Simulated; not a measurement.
# Calculations on ZnNi

Part 1: Relaxation

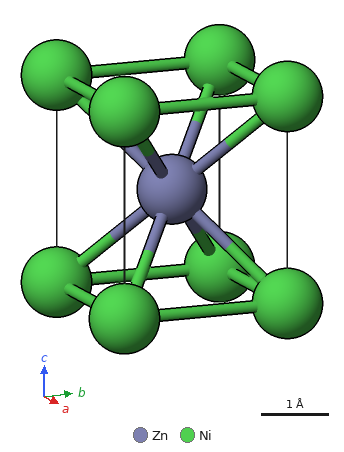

Starting structure of crystalline ZnNi (set up in P4/mmm). The picture is a ball-and-stick view of the cell of the calculation, seen slightly off an axis.

Case: biaxial strain in the a-b plane of -1.0 %; c and atoms relaxed.

Method: DFT r2SCAN, scalar-relativistic, plane waves, PAW.

The input:
```yaml
crystal:
  lattice:
    - [2.6657838262, 0.0, 0.0]
    - [0.0, 2.6657838262, 0.0]
    - [0.0, 0.0, 3.2078846392]
  atoms:
    - { symbol: Zn, position: [0.5, 0.5, 0.5] }
    - { symbol: Ni, position: [0.0, 0.0, 0.0] }
basis:
  ecutwfc: 500
kpoints:
  mp_grid: { grid: [20, 20, 16] }
hamiltonian:
  xc: r2scan
scf:
  occupations: { method: gaussian, width: 0.1 }
output:
  forces: true
  stress: true
  eigenvalues: true
relax:
  adjacent_minimum: "off"
  f_tol: 0.008
  max_steps: 40
  cell: { stress_tol: 0.015, fix: [a, b, gamma] }
```

Launched with:
```bash
dft run input.yaml --threads 1 --pin off --max-ram 2560MiB --backend cpu --events-out ev --progress --plain --runs-dir out
```

What does the optimiser find from here?

The atoms keep their places relative to the cell (all moves are under 0.005 Å). Cell: a = b unchanged at 2.666 Å, c 3.208 → 3.239 Å (+1.0 %). Volume +1.0 %. Near-neighbour distances that change, for instance: Zn1–Ni2 2.475 → 2.485 Å. The space group stays P4/mmm (No. 123). The energy falls by 1.4 meV per cell of the calculation in 4 accepted moves (6 points after the start). All forces vanish by symmetry, so only the cell relaxes. Pressure: 2.51 GPa at the start and 0.82 GPa at the end. The SCF was repeated twice at an unchanged geometry on a basis and grid sized afresh for the cell, which shifted the energy by 0.2 meV per cell of the calculation at most. The run took 3.8 min on 1 thread of Arm Neoverse V1, with other jobs on the host, peak memory 0.63 GiB.

The end point in the same view:

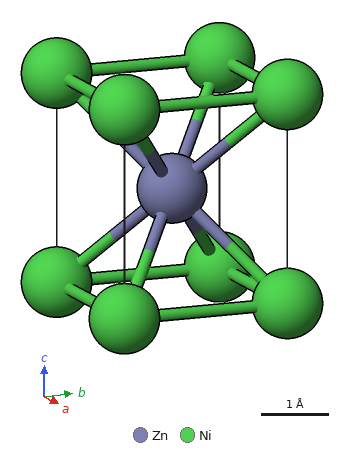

Limits of the set-up: an element that often carries a moment was run without spin polarisation.

Part 2: Relaxation

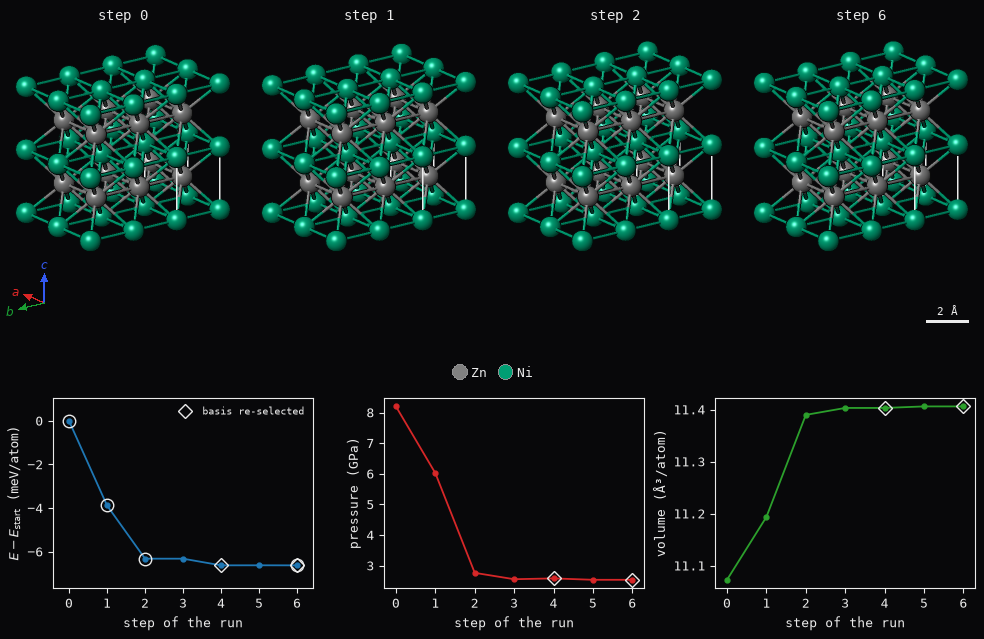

Frames of a relaxation of crystalline ZnNi (set up in P4/mmm), marked on the history of the run. A ball-and-stick model of the cell of the calculation, repeated 2 × 3 × 2 with one cell outlined, seen from a free direction.

Case: biaxial strain in the a-b plane of -3.0 %; c and atoms relaxed.

The calculation used DFT r2SCAN, scalar-relativistic, plane waves, PAW. Set-up: plane-wave cutoff 500 eV; k-point mesh 20 × 20 × 16; occupations gaussian; smearing width 0.1 eV; no spin polarisation; cell relaxed at fixed a, b, gamma; force threshold 0.008 eV/Å; at most 40 steps.

Question: Describe the path.

Answer: After 4 accepted moves (6 points after the start) the energy has fallen by 6.6 meV per atom. All forces vanish by symmetry, so only the cell relaxes. The pressure goes from 8.20 to 2.54 GPa. At 2 points the geometry stayed and the basis and grid were re-selected for the new cell (energy shift of 0.3 meV per atom at most each time). The atoms keep their places relative to the cell (all moves are under 0.005 Å). The volume changes by +3.0 %, with a = b unchanged at 2.612 Å, c 3.246 → 3.344 Å (+3.0 %). Near-neighbour distances that change, for instance: Ni–Zn 2.459 → 2.491 Å. The space group stays P4/mmm (No. 123). Cost: 4.6 min on 1 thread of Arm Neoverse V1 (shared host), peak memory 0.63 GiB. From step 0 to 1: volume +1.1 %, energy −3.9 meV per atom. From step 1 to 2: volume +1.8 %, energy −2.4 meV per atom. From step 2 to 6: volume +0.1 %, energy −0.3 meV per atom.

Limits of the set-up: an element that often carries a moment was run without spin polarisation.

Part 3: A change

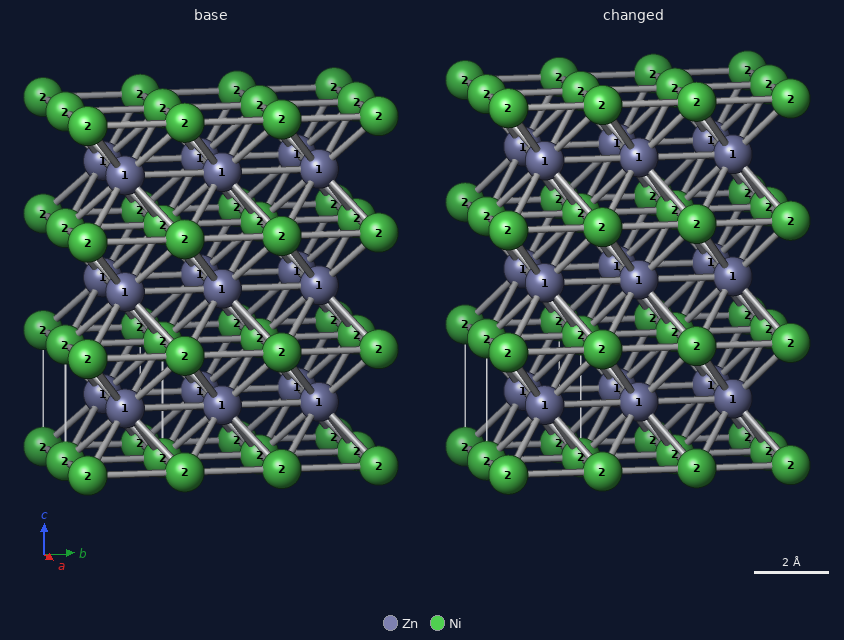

Left: solid ZnNi (set up in P4/mmm). Right: the same structure after one change, at the same scale. Style: ball-and-stick. Shown: the cell of the calculation, repeated 2 × 3 × 3 with one cell outlined, slightly off an axis.

Method: DFT r2SCAN, scalar-relativistic, plane waves, PAW. Settings: plane-wave cutoff 500 eV; k-point mesh 20 × 20 × 16; occupations gaussian; smearing width 0.1 eV; no spin polarisation.

What distinguishes the right structure from the left one?

Biaxial strain in the a–b plane, −3.0 %, is applied. The c axis and the atoms are relaxed.

How do the computed properties respond?

Cell: a = b 2.693 → 2.612 Å (−3.0 %), c 3.189 → 3.344 Å (+4.9 %). Volume −1.3 %. The atoms keep their places relative to the cell (all moves are under 0.005 Å). Among the bonded contacts that change: Zn–Zn 2.693 → 2.612 Å, Ni–Ni 2.693 → 2.612 Å, Ni–Zn 2.483 → 2.491 Å. The space group stays P4/mmm (No. 123). The energy rises by 8.4 meV per atom. Pressure: 0.0 GPa before, 2.5 GPa after. The principal stresses (compression positive) are 0.0 GPa along c and 3.8 GPa across it.

Limits of the set-up: an element that often carries a moment was run without spin polarisation.
